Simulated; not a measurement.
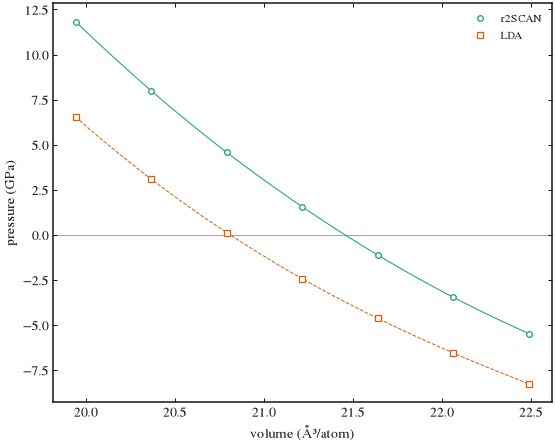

The figure shows the pressure against volume, with one curve for each functional, for Sn₂Ir (space group Fm-3m).

Computed with an electronic-structure code: all-electron LAPW DFT, no spin polarisation; energies at scaled volumes of the given cell, shape and fractions fixed, counted from the fit's minimum, third-order Birch-Murnaghan fit. All runs: no spin polarisation.

```json
{"setting": "k mesh", "value": "7×7×7"}
{"setting": "occupations", "value": "Fermi–Dirac"}
{"setting": "smearing width", "value": "0.05 eV"}
{"setting": "potentials", "value": "all electron LAPW, scalar relativistic"}
```

Order the curves by fitted equilibrium volume, smallest first.

LDA 20.813, r2SCAN 21.457 Å³/atom.

For r2SCAN: read off the course of the pressure.

It falls from 11.83 GPa at volume 19.94 Å³/atom to −5.47 GPa at 22.49 Å³/atom, and changes sign near 21.46 Å³/atom.

The computed values:

r2SCAN:
```tsv
volume (Å³/atom)	pressure (GPa)
19.94	11.83
20.37	8.00
20.79	4.58
21.22	1.56
21.64	-1.12
22.07	-3.46
22.49	-5.47
```

LDA:
```tsv
volume (Å³/atom)	pressure (GPa)
19.94	6.54
20.37	3.10
20.79	0.13
21.22	-2.43
21.64	-4.63
22.07	-6.55
22.49	-8.26
```

Wall times with 3 atoms in the input: LDA equation of state, 53 s; r2SCAN equation of state, 76 s. They ran on 2 threads of Arm Neoverse V2. Each time covers all that its run computed. The hosts were shared, so the times are rough. The program was a development build.
